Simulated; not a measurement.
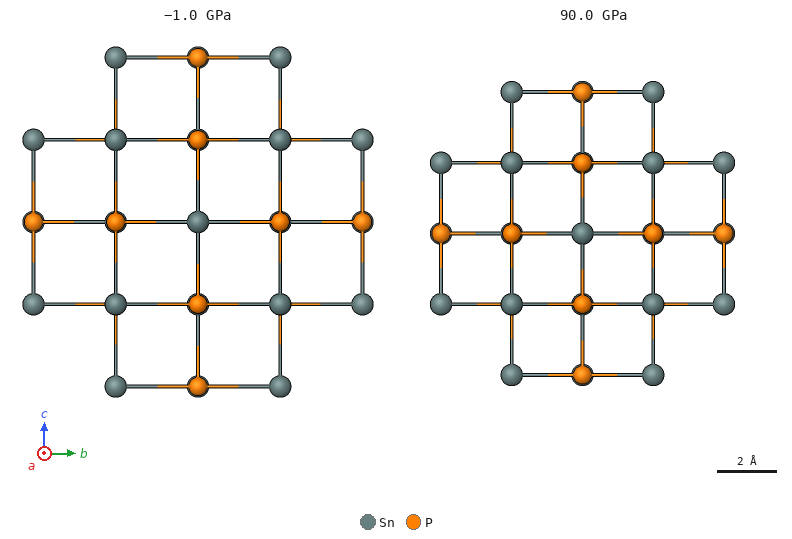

A crystal of SnP (set up in Fm-3m), relaxed (cell and atoms) at several target pressures. The picture shows the first and the last member. The picture is a ball-and-stick view of the conventional cell (4 times the calculation's cell), seen along the a axis. Lengths and directions refer to the drawn axes.

Computed with an electronic-structure code: DFT PBE, scalar-relativistic, plane waves, PAW. Settings: plane-wave cutoff 420 eV; k-point mesh 14 × 14 × 14; occupations gaussian; smearing width 0.1 eV; no spin polarisation; cell and atoms relaxed; force threshold 0.008 eV/Å.

```
pressure (GPa)  volume (Å³/atom)  a (Å)
          −1.0            22.151  5.617
           0.0            21.850  5.591
           1.0            21.554  5.566
           4.0            20.810  5.501
          12.0            19.333  5.368
          25.0            17.738  5.216
          50.0                 ?      ?
          90.0            14.097  4.831
```

One row is withheld. What does the calculation give there?

Answer. Murnaghan's form V = V₀(1 + B′P/B₀)^(−1/B′), with V₀ = 21.850 Å³ from the row at zero pressure, fits the other rows with B₀ = 76.4 GPa and B′ = 3.96 (largest miss 0.025 Å³). At 50.0 GPa it gives 21.850 × (1 + 3.96 × 50.0/76.4)^(−1/3.96) = 15.821 Å³ per atom. The calculation gives 15.865 Å³/atom (a = 5.025 Å). The estimate is 0.044 Å³/atom too low. From the first member to the last: P–Sn 2.808 → 2.416 Å.

The whole series:

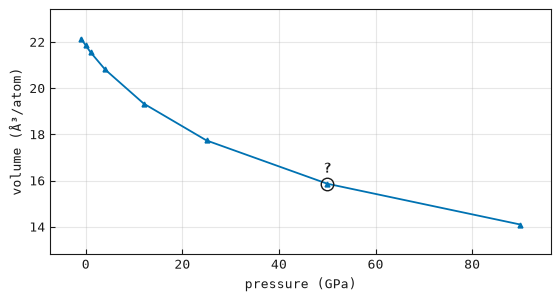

Time and hardware: 8 of the runs behind this (inputs of 2 atoms) took 15 to 20 s of wall time each (median 17 s), on one thread (processor not recorded). Of these: PBE cell relaxation, 19 s. The program was a development build.
